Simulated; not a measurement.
**Co (slab): density, localisation and related maps**

Input file:

```
crystal:
  lattice:
    - [2.4937685489, 0.0, 0.0]
    - [0.0, 4.0330681178, 0.0]
    - [0.0, 0.0, 20.0392228006]
  atoms:
    - { symbol: Co, position: [0.0, 0.75, 0.3742660119], spin: 1.86 }
    - { symbol: Co, position: [0.5, 0.25, 0.4101900085], spin: 1.86 }
    - { symbol: Co, position: [0.5, 0.75, 0.4820380017], spin: 1.86 }
    - { symbol: Co, position: [0.0, 0.25, 0.5179619983], spin: 1.86 }
    - { symbol: Co, position: [0.0, 0.75, 0.5898099915], spin: 1.86 }
    - { symbol: Co, position: [0.5, 0.25, 0.6257339881], spin: 1.86 }
basis:
  ecutwfc: 420
kpoints:
  mp_grid: { grid: [14, 9, 1] }
hamiltonian:
  xc: pbe
scf:
  occupations: { method: gaussian, width: 0.1 }
output:
  forces: true
  stress: true
  eigenvalues: true
  populations: true
  write_density: true
  write_potential: true
  elf: true
  volumetric_format: npy
magnetization:
  spin_polarized: true
efield:
  axis: 3
  dipole_correction: true
```

Run with:

```sh
dft run input.yaml --threads 1 --pin off --max-ram 2560MiB --backend cpu --events-out ev --progress --plain --runs-dir out
```

Not relaxed (largest force 0.5 eV/Å); spin-polarised.

All numbers below come from DFT PBE, scalar-relativistic, plane waves, PAW.

The density is the valence pseudo-density of a PAW calculation; it isn't the true density close to the nuclei.

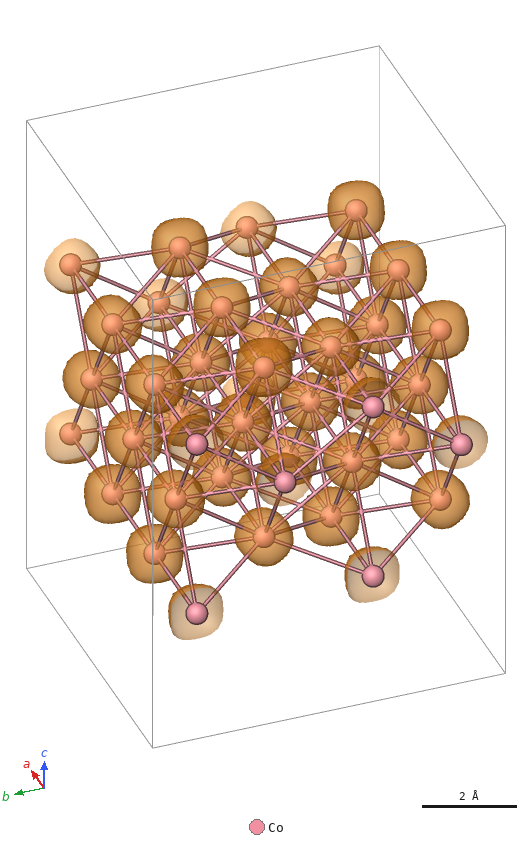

Figure 1. Isosurfaces of the spin density at +0.4 (orange) and −0.4 e/Å³ (purple), seen at an oblique angle. Sticks mark near contacts.

Q: Which atoms carry the moments, and with what signs?

A: The largest spin moments sit on Co: +1.9 μB (×2) and +1.7 μB (×4) in one cell of 6 atoms: parallel moments (a ferromagnetic arrangement) in this solution. The cell of the calculation (6 atoms) carries 10.4 μB of net spin moment. Only one sign reaches the isovalue.

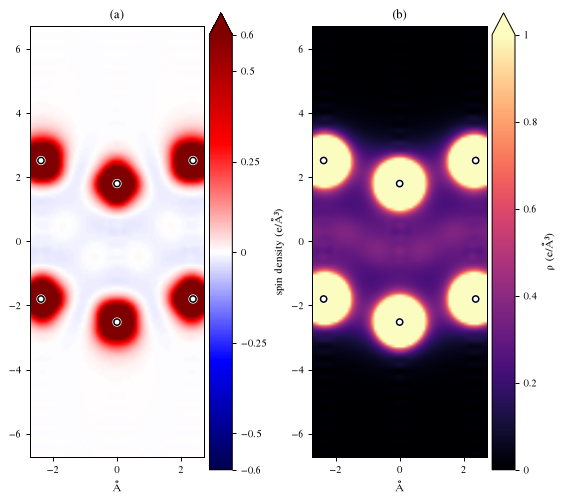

Figure 2. (a) magnetisation density (up minus down); (b) valence pseudo-density on the (11̄0) plane of the calculation cell, a cut from vacuum to vacuum. Circles mark the nuclei in the plane (Co).

Q: Describe what can be read from this map.

A:
- The section cuts through Co sites.
- Co–Co (2.48 Å): the density is about 0.35 e/Å³ at the midpoint.
- The density dies away to nearly zero in the vacuum.

Q: Metal or insulator at this level of theory?

A: It is metallic or semimetallic at this level of theory: no gap opens.

Timing: the PBE single point behind this (6 atoms in its input) took 6.5 min of wall time on one thread of Arm Neoverse N1, with a peak memory of 0.92 GiB. The host was shared with other jobs. The program was a development build.
